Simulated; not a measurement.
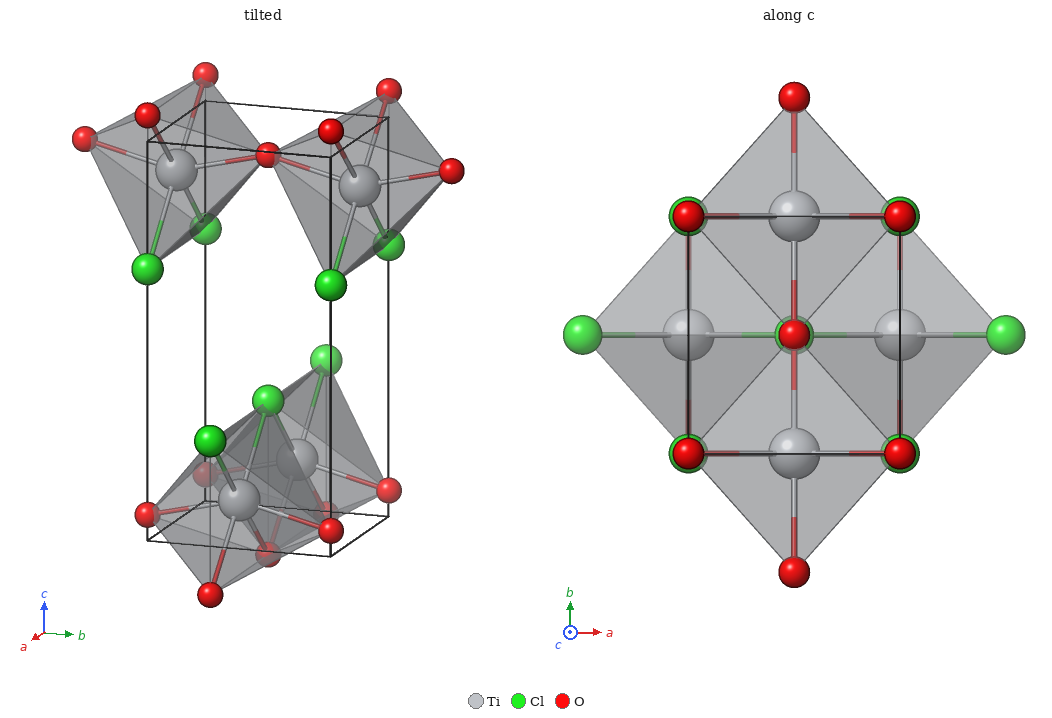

Shown here is a polyhedral view of the crystal, taken slightly off an axis and along the c axis. The conventional unit cell is outlined; an atom on or near a face, edge or corner is repeated at each equivalent position. Some neighbours outside the box are added.

TiClO, space group Pmmn (No. 59), a = 3.34 Å, b = 3.74 Å, c = 7.93 Å, α = 90.00°, β = 90.00°, γ = 90.00°.

Setup: DFT, PAW plane waves, r2SCAN+U; a cutoff energy of 500 eV, k-points about 0.31 Å⁻¹ apart, Gaussian smearing of 0.17 eV, U_eff = 6.54 eV on Ti d, collinear spins. The state is ferromagnetic, in a cell of 6 atoms.

> Metal or not?

An insulator at this level, with a gap of 4.77 eV on the k-mesh (the true edges may lie between mesh points, so the gap can be somewhat smaller).

> What pressure does the calculation give for this cell?

The computed pressure is 16.0 GPa (compressed: it would expand). The stress isn't hydrostatic: its largest component is 19.1 GPa in size.

Provenance: a structure as deposited in the Crystallography Open Database, scaled to 96.1 % of the listed volume; not relaxed. It went into a calculation with the program.

At this level of theory the cell isn't at rest (compressed, at 16 GPa and forces up to 2.6 eV/Å), so its distances can differ from those at equilibrium, the more so the softer the solid, and its magnetic state may change on relaxation.

The run behind this (6 atoms in its input) needed 59 s (wall time) on one thread (processor not recorded). The program was a development build.
